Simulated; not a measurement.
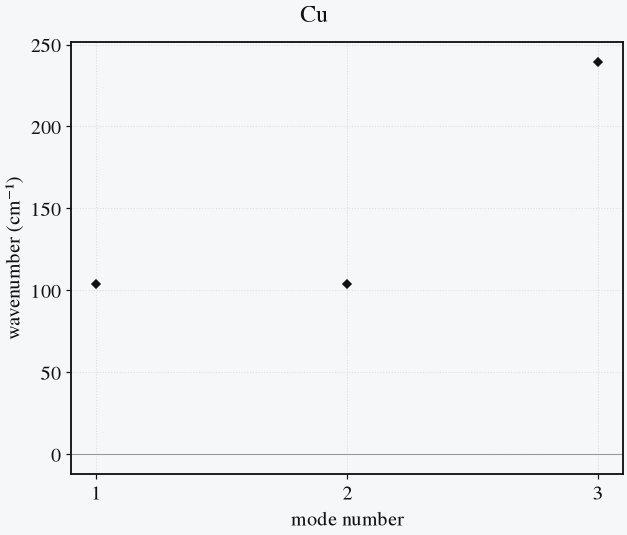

The plot gives the computed zone-centre optical phonon frequencies (the three acoustic modes are left out) for Cu, space group P6_3/mmc (No. 194).

Starting cell:
```xyz
2
Lattice="2.5643 0.0000 0.0000 -1.2821 2.2207 0.0000 0.0000 0.0000 4.2070" Properties=species:S:1:pos:R:3 pbc="T T T"
Cu    0.0000    1.4805    1.0517
Cu    1.2821    0.7402    3.1552
```

How it was computed, with an electronic-structure code: harmonic phonon frequencies at the zone centre with atoms at rest in the given cell, without the long-range term of polar modes, the three translations left out, imaginary frequencies are negative; plane waves with PAW datasets, Γ-centred k mesh. Level: PBE, no spin polarisation.

wave cutoff 420 eV; k mesh 18×18×10; occupations Fermi–Dirac; smearing width 0.15 eV; pressure 0 GPa; phonon method linear response.

**What do the frequencies say about stability?**

No frequency is imaginary, so the structure is stable to these displacements (zone-boundary modes weren't tested here).

**What is the highest frequency?**

The highest mode lies at 239.6 cm⁻¹.

Caveats: metal sensitive to the k mesh.

The PBE phonon run behind this took 59 s of wall time on one thread of AMD EPYC 7R43 (Zen 3), with a peak memory of 1.2 GiB. The command was `dft run input.yaml --threads 1 --pin off --max-ram 3072MiB --backend cpu --events-out ev --progress --plain --runs-dir out`. The host was shared, so the time is rough. The program was a development build.
